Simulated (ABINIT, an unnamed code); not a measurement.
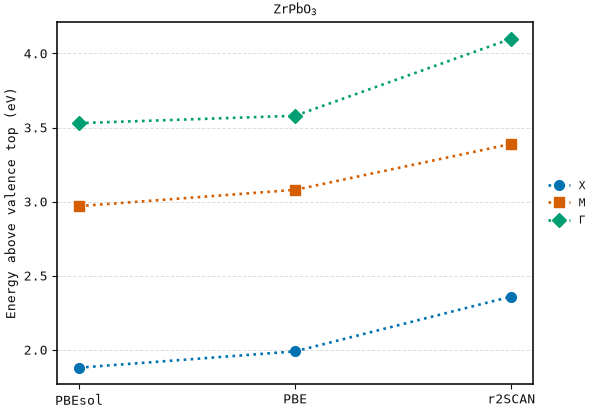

Lowest conduction level at each named k point, counted from the valence-band top at M, by several methods on one cell of cubic perovskite-type ZrPbO$_{3}$, space group Pm-3m, 5 atoms in the cell; cubic a = 4.209 Å. All runs are with spin-orbit coupling and carry no moments.

**How do the methods rank at X?**

From low to high: PBEsol 1.88, PBE 1.99, r2SCAN 2.36 eV.

**Do the methods agree on which of these conduction levels is lowest?**

Yes: all put it at X.

| method | program | X (eV) | M (eV) | Γ (eV) |
| --- | --- | --- | --- | --- |
| PBEsol | unnamed code | 1.88 | 2.97 | 3.53 |
| PBE | ABINIT | 1.99 | 3.08 | 3.58 |
| r2SCAN | unnamed code | 2.36 | 3.39 | 4.10 |

Settings. PBEsol: unnamed-code PAW, 6×6×6 k mesh, 420 eV cutoff, Fermi-Dirac smearing of 0.05 eV (unnamed code). PBE: JTH PAW PBE v2.0, 4×4×4 k mesh, 517 eV cutoff, Fermi-Dirac smearing of 0.05 eV (ABINIT 10.8.3 (patched build)). r2SCAN: unnamed-code PAW, 6×6×6 k mesh, 500 eV cutoff, Fermi-Dirac smearing of 0.05 eV (unnamed code).

These are three of the 4 methods that were run on this cell. The runs come from different programs and meshes, which adds differences of its own. LDA, GGA and most meta-GGA functionals understate gaps. ZrPbO3 is cubic only at high temperature; at room temperature it is distorted. PBEsol and r2SCAN: the PAW data sets were made with another functional.

The unnamed code was a development build.
